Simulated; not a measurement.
CdS: geometry relaxation (part 1 of 3)

System: CdS (slab, 16 atoms in the cell).
Method: DFT PBE+D3(BJ), scalar-relativistic, plane waves, PAW, no spin polarisation.

The structure derives from an entry of the Crystallography Open Database. The input holds or restrains some coordinates. It belongs to a series of runs on one base structure; here: clean slab, lower planes held. Figures and captions count atoms from 1; the log counts them from 0 in places.

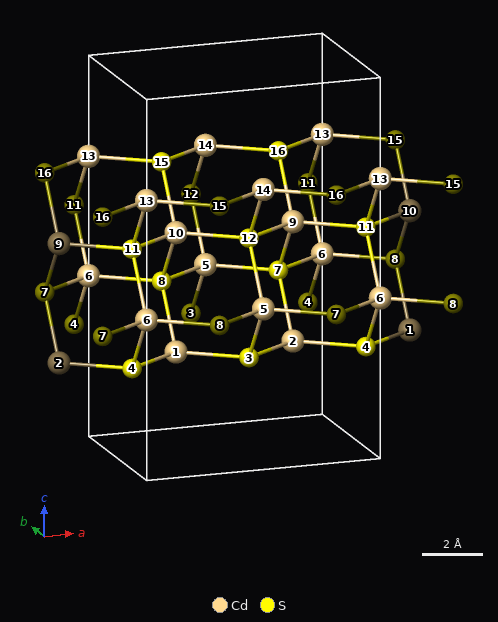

The starting structure (ball-and-stick view of the cell of the calculation, with the vacuum cut short, seen slightly off an axis; neighbours outside the cell are drawn fainter; atoms are numbered from 1 in the order of the input). An atom can appear more than once, as a periodic image. Near neighbours in the periodic cell (some may lie outside the picture): Cd has 3 S at 2.53 Å; S has 3 Cd at 2.53 Å; Cd has 4 S at 2.53 Å; S has 4 Cd at 2.53 Å.

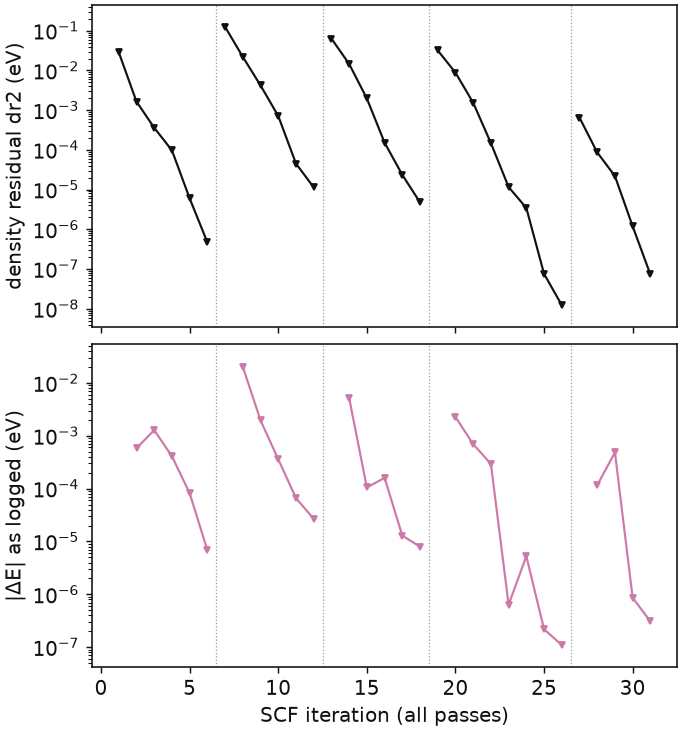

Convergence of the self-consistent field: density residual dr2 and size of the energy change against the SCF iteration. The dotted lines part the SCF passes of the relaxation: geometry steps, rejected trials and re-solves on a re-selected basis. The 5 passes take 5 to 8 iterations each, 31 in all.

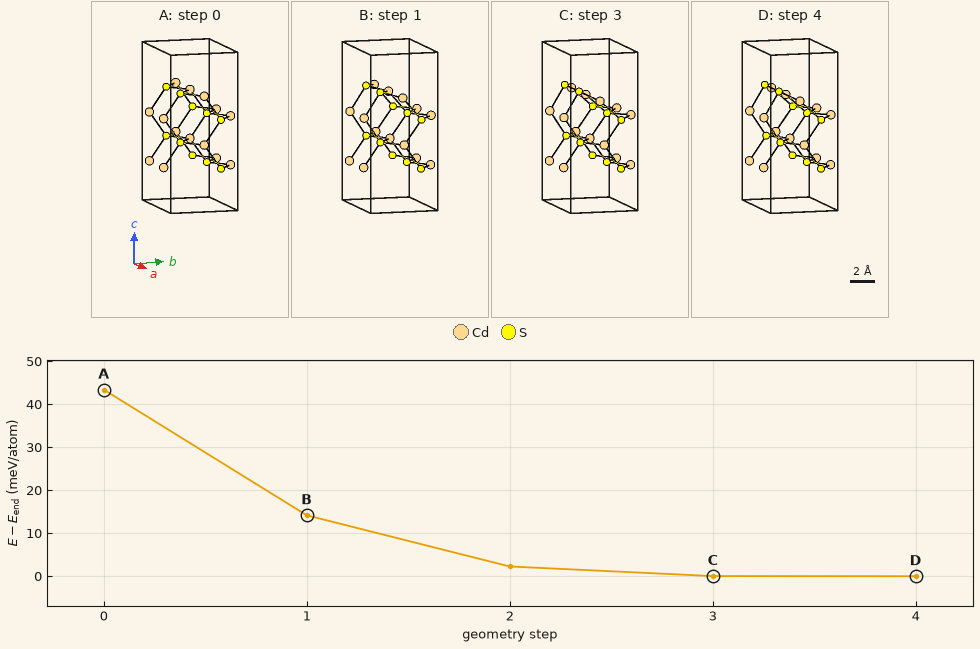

Frames of the restrained relaxation (ball-and-stick view of the cell of the calculation, with the vacuum cut short (origin shifted), seen slightly off an axis) above the curves, on which the letters mark them (the first geometry is step 0 here and step 1 in the log).

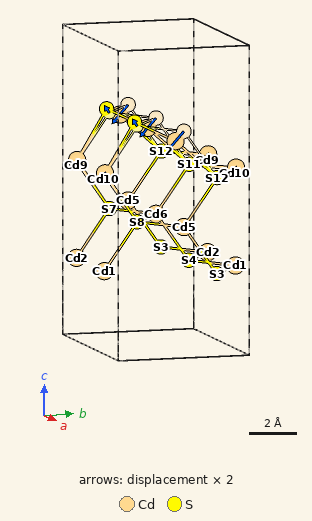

Start (faint) and end (solid) with the displacements as blue arrows, magnified 2 times (ball-and-stick view of the cell of the calculation, with the vacuum cut short (origin shifted), seen slightly off an axis). The largest moves, 0.55 Å, are those of Cd13 and Cd14. Largest moves by element: Cd 0.55 Å, S 0.21 Å. The lattice vectors keep their values. Among the contacts that change: Cd13–S15 2.534 → 2.468 Å, S7–Cd9 2.534 → 2.590 Å, S11–Cd13 2.534 → 2.483 Å, Cd5–S12 2.534 → 2.552 Å. Among the angles that change: Cd10–S15–Cd13 109.5° → 93.0°, Cd5–S12–Cd14 109.5° → 96.1°, S11–Cd13–S15 109.5° → 121.7°. After 4 geometry steps the energy has fallen by 43.4 meV per atom. Largest force component left free by the constraints: 0.83 eV/Å at the start, 0.013 eV/Å at the end. (Atoms are counted from 1 in the order of the input.)

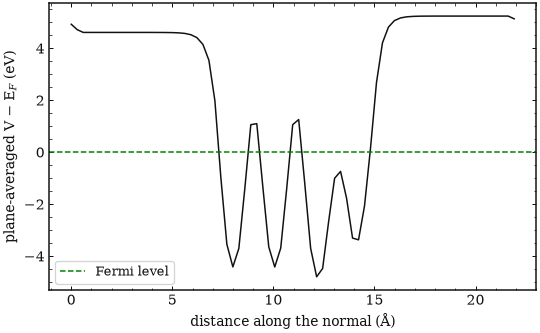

Plane average of the electrostatic potential energy of an electron across the cell, from the Fermi level. The vacuum level lies 5.24 eV above the Fermi level on the upper side and 4.61 eV on the lower.

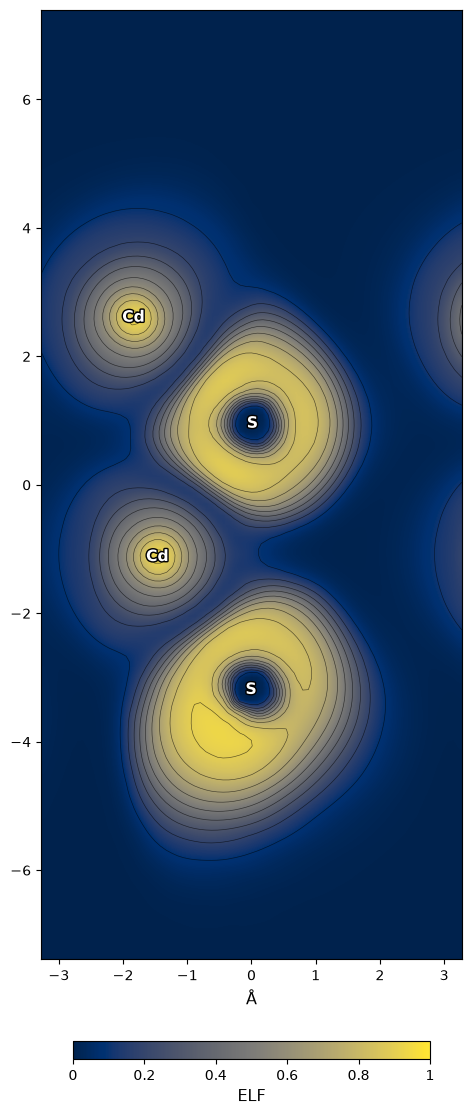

Electron localisation function on the (100) plane of the calculation cell, a cut from vacuum to vacuum. Cd–S (2.48 Å): the ELF is about 0.35 at the midpoint. Cd–S (2.53 Å): the ELF is about 0.30 at the midpoint. The strong features right at Cd lie inside the PAW spheres (semicore, d or f shells) and say nothing about bonding. The fields are those of the smooth PAW valence density.

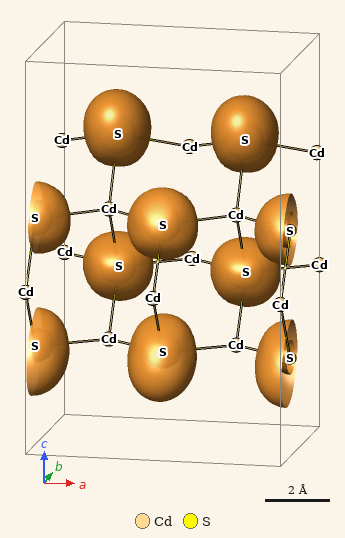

Isosurface of the electron localisation function at 0.75 (orange), seen slightly off an axis. Core shells and regions of very low density are left out. Sticks mark near contacts. Profiles from the grid: Cd–S (2.47 Å): the ELF is about 0.35 at the midpoint. Cd–S (2.53 Å): the ELF is about 0.35 at the midpoint.

The input and output of the run follow.

Input file
```yaml
crystal:
  lattice:
    - [8.2750818194, 0.0, 0.0]
    - [0.0, 5.8513664694, 0.0]
    - [0.0, 0.0, 22.2063113646]
  atoms:
    - { symbol: Cd, position: [0.25, 0.5, 0.3602579406] }
    - { symbol: Cd, position: [0.75, 0.5, 0.3602579406] }
    - { symbol: S, position: [0.5, 0.25, 0.3602579406] }
    - { symbol: S, position: [0.0, 0.25, 0.3602579406] }
    - { symbol: Cd, position: [0.5, 0.0, 0.4534193135] }
    - { symbol: Cd, position: [0.0, 0.0, 0.4534193135] }
    - { symbol: S, position: [0.75, 0.75, 0.4534193135] }
    - { symbol: S, position: [0.25, 0.75, 0.4534193135] }
    - { symbol: Cd, position: [0.75, 0.5, 0.5465806865] }
    - { symbol: Cd, position: [0.25, 0.5, 0.5465806865] }
    - { symbol: S, position: [0.0, 0.25, 0.5465806865] }
    - { symbol: S, position: [0.5, 0.25, 0.5465806865] }
    - { symbol: Cd, position: [0.0, 0.0, 0.6397420594] }
    - { symbol: Cd, position: [0.5, 0.0, 0.6397420594] }
    - { symbol: S, position: [0.25, 0.75, 0.6397420594] }
    - { symbol: S, position: [0.75, 0.75, 0.6397420594] }
basis:
  ecutwfc: 420
kpoints:
  mp_grid: { grid: [2, 3, 1] }
hamiltonian:
  xc: pbe
  dispersion: d3bj
scf:
  occupations: { method: gaussian, width: 0.05 }
output:
  forces: true
  eigenvalues: true
  write_density: true
  write_potential: true
  elf: true
  volumetric_format: npy
relax:
  adjacent_minimum: "off"
  f_tol: 0.03
  max_steps: 70
  constraints: [{ sites: [0, 1, 2, 3, 4, 5, 6, 7] }]
efield:
  axis: 3
  dipole_correction: true
  ramp_width: 0.04
```

Run as:
```bash
dft run input.yaml --threads 4 --pin off --max-ram 12288MiB --backend cpu --events-out ev --progress --plain --runs-dir out
```

Log
```
Engine: dft, x86_64-unknown-linux-gnu
Pseudopotentials: kind: paw
Pseudopotential: Cd, paw, valence charge 20, recommended cutoff 420 eV (normal), Cd.paw
Pseudopotential: S, paw, valence charge 6, recommended cutoff 420 eV (normal), S.paw
Functional definition: PBE
  parameter kappa = 0.804
  parameter beta = 0.06672455060314922
  exchange = pbe_x(kappa = kappa, mu = beta*pi^2/3)
  correlation = pbe_c(beta = beta)
Crystal: 16 atoms, lattice volume = 1075.242 Å³
Basis set: ecut = 420 eV, 21003 PW (Γ), exchange–correlation on 120×80×300 points (8 copies of the dense FFT grid, shifted against one another)
Bands: 125, of which v1, the nominal top of the filled ones, is band 104 counted from 1 (103 counted from 0)
Symmetry: 4 space group operations
k-points: 4 of 6 (time reversal used)
Non-local potential: Cd, projectors of the file, l = 0: 3, l = 1: 2, l = 2: 2, l = 3: 1
Non-local potential: S, projectors of the file, l = 0: 2, l = 1: 2, l = 2: 2
PAW form: soft (Blöchl's): semilocal exchange-correlation on the pseudo side does not see the compensation charge
PAW one-centre angular grid: Cd, 590 points (default); XC on 64 Gauss nodes
PAW one-centre angular grid: S, 110 points (default); XC on 64 Gauss nodes
Initial density: superposition of atomic densities (neutral atoms: chi_scale 0, normalization atom), corrected by the library's trained network
Initial wavefunctions: pseudopotential atomic-orbital guess
Functional: x = pbe(κ = 0.804, μ = 0.2195149727645171), c = pbe(β = 0.06672455060314922)
SCF iter   1: F=—  HF=-73262.511329 eV  |F-HF|=—  |Δ(HF+E_count)|=         —  Δρ=8.38e-4  dr2=2.86e-2  ethr=1.77e-3  p=0.000 e·Å  D=5.55e-14 V/Å  ΔV_dip=-0.00 eV  dr2_dipole=9.31e-9  V_vac-E_F(+/−)=4.66/4.66 eV  ⟨swp⟩=7.5  Hψ=2109  notcnv=0  defer=32
efield: sawtooth ramp at fractional position 0.9800 (placed from the atoms, in the widest stretch of the axis that holds none; the zero of the levels goes with the place), width 0.0400; the density the first Hamiltonian is built on has a dipole p = 0.000 e·Å; the dipole correction subtracts the counter field D = 5.55e-14 V/Å, which shifts the + side's vacuum level by -0.00 eV against the − side's; the planar-averaged density in the ramp window peaks in size at 5.8e-6 e/Å³
preconditioner: auto → Resta (q_TF=auto, 2.075 Å⁻¹)  ε∞=2.6  [insulator: Δε(μ)=1.116 eV  Ē_g=10.670 eV  σ=0.050 eV  W_gap=1.00  n_scr=156 (ndim 8)  ℏωp=13.6 eV  f_vac=0.597  D(μ)=0.00/eV (n_scr^D=0)  ε∞_Penn≈2.6  vacuum switching on, ρ_ref=8.3e-3 e/Å³]
SCF iter   2: F=—  HF=-73262.510749 eV  |F-HF|=—  |Δ(HF+E_count)|=   5.81e-4  Δρ=3.84e-4  dr2=1.64e-3  ethr=1.37e-5  p=0.000 e·Å  D=1.19e-5 V/Å  ΔV_dip=-0.00 eV  dr2_dipole=1.56e-8  V_vac-E_F(+/−)=4.69/4.69 eV  ⟨swp⟩=2.8  Hψ=854  notcnv=0  defer=58
SCF iter   3: F=—  HF=-73262.512032 eV  |F-HF|=—  |Δ(HF+E_count)|=   1.28e-3  Δρ=1.78e-4  dr2=3.60e-4  ethr=7.87e-7  p=-0.000 e·Å  D=-2.13e-6 V/Å  ΔV_dip=0.00 eV  dr2_dipole=2.62e-9  V_vac-E_F(+/−)=4.68/4.68 eV  ⟨swp⟩=2.0  Hψ=624  notcnv=0  defer=58
SCF iter   4: F=—  HF=-73262.512441 eV  |F-HF|=—  |Δ(HF+E_count)|=   4.09e-4  Δρ=9.23e-5  dr2=9.71e-5  ethr=1.73e-7  p=0.000 e·Å  D=1.57e-5 V/Å  ΔV_dip=-0.00 eV  dr2_dipole=3.92e-8  V_vac-E_F(+/−)=4.68/4.68 eV  ⟨swp⟩=2.0  Hψ=523  notcnv=0  defer=58
iter 5 did not close the SCF: its close was put off for the readings that it lacked (scf_convergence_deferred on its scf_iter line)
SCF iter   5: F=-73262.512529 eV  HF=-73262.512523 eV  |F-HF|=5.61e-6  |Δ(HF+E_count)|=   8.19e-5  Δρ=2.13e-5  dr2=6.00e-6  ethr=4.67e-8  p=-0.000 e·Å  D=-1.17e-5 V/Å  ΔV_dip=0.00 eV  dr2_dipole=2.04e-8  V_vac-E_F(+/−)=4.67/4.67 eV  ⟨swp⟩=2.0  Hψ=720  notcnv=0  defer=58
SCF iter   6: F=-73262.512530 eV  HF=-73262.512530 eV  |F-HF|=9.84e-8  |Δ(HF+E_count)|=   6.83e-6  Δρ=5.53e-6  dr2=4.69e-7  ethr=2.88e-9  p=0.000 e·Å  D=1.82e-5 V/Å  ΔV_dip=-0.00 eV  dr2_dipole=4.98e-8  V_vac-E_F(+/−)=4.67/4.67 eV  ⟨swp⟩=20.8  Hψ=4542  notcnv=0
SCF 1 converged in 6 iterations: F = -73262.512530 eV  dr2 = 4.69e-7
  greatest PAW one-centre occupation: 1.000 electrons in one spin orbital (limit 2), on the Cd atom at site 9 (counted from 0), in its partial waves of l = 0
relax step   1: F+E_penalty+E_count = -73262.51252970 eV  Δ(F+E_penalty+E_count) = +0.000e0 eV  max|allowed force component| = 8.263e-1 eV/Å  Δτ_max = 0.0000 Å  (6 SCF iters, dr2 threshold 2.25e-5 eV, accepted)
Initial density: handed on by an earlier stage of this run
Initial wavefunctions: those handed on with the density
iter 1 solved again at ethr=6.23e-5 eV; its pass at ethr=3.10e-3 eV (dr2=1.30e-1 eV) is discarded
```

Time and hardware: a run of the PBE+D3(BJ) relaxation behind this (16 atoms in its input) needed 27 s of wall time on 4 threads of AMD EPYC 9R45 (Zen 5), with a peak memory of 2.2 GiB. The host was shared, so the time is rough. The program was a development build.
